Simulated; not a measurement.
The coordinates of a crystal:

```cif
data_structure
_symmetry_space_group_name_H-M 'P 1'
_symmetry_Int_Tables_number 1
_cell_length_a 6.3875
_cell_length_b 6.3875
_cell_length_c 6.3236
_cell_angle_alpha 90.000
_cell_angle_beta 90.000
_cell_angle_gamma 90.000
_cell_volume 258.00
loop_
_atom_site_label
_atom_site_type_symbol
_atom_site_fract_x
_atom_site_fract_y
_atom_site_fract_z
_atom_site_occupancy
S1 S 0.50000 0.00000 0.00000 1
S2 S 0.00000 0.50000 0.00000 1
S3 S 0.00000 0.00000 0.50000 1
Ba1 Ba 0.00000 0.00000 0.00000 1
S4 S 0.50000 0.50000 0.50000 1
Ba2 Ba 0.50000 0.50000 0.00000 1
Ba3 Ba 0.50000 0.00000 0.50000 1
Ba4 Ba 0.00000 0.50000 0.50000 1
```

### What does this file describe?

The material is BaS. Strictly the space group is I4/mmm (No. 139, within 0.01 Å). It is a distorted form of a face-centred cubic structure, space group Fm-3m (No. 225) within 0.25 Å: rock salt (NaCl type). Content of the cell: 4 Ba, 4 S (Z = 4). The polyhedra are BaS6 octahedra; they share corners and edges. S is coordinated by six Ba in an octahedral arrangement at 3.16 to 3.19 Å. The coordination shell of Ba holds six S in an octahedral arrangement at 3.16 to 3.19 Å. The bonds build a three-dimensional framework.

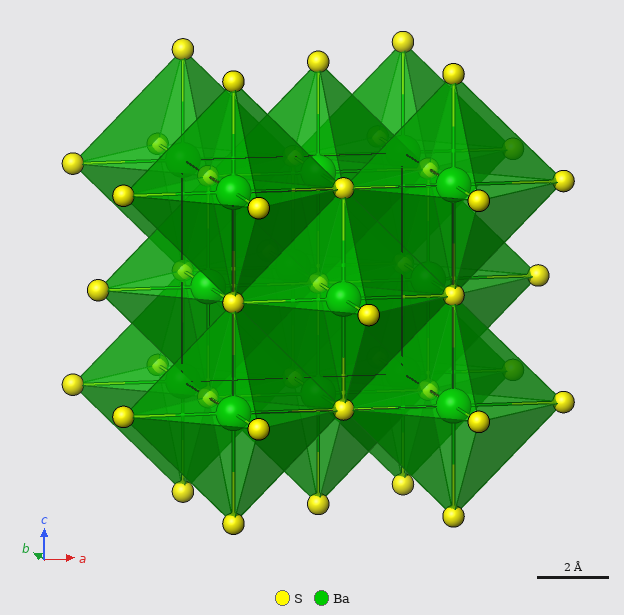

Polyhedral representation of a periodic structure, projected slightly off an axis. The lines enclose the drawn cell (a repeat of the simulation cell); boundary atoms appear with their images. Some atoms of the next cells are drawn as well.

Provenance: a structure as deposited in the Crystallography Open Database. The cell was then strained or its atoms displaced on purpose. The program was used for an electronic-structure calculation on it.

Cost: the run behind this (2 atoms in its input) took 9.3 s of wall time on one thread of Arm Neoverse V1, with a peak memory of 0.47 GiB. Launch command: `dft run input.yaml --threads 1 --pin off --max-ram 3072MiB --backend cpu --events-out ev --progress --plain --runs-dir out`. The host was shared, and the program was a development build.
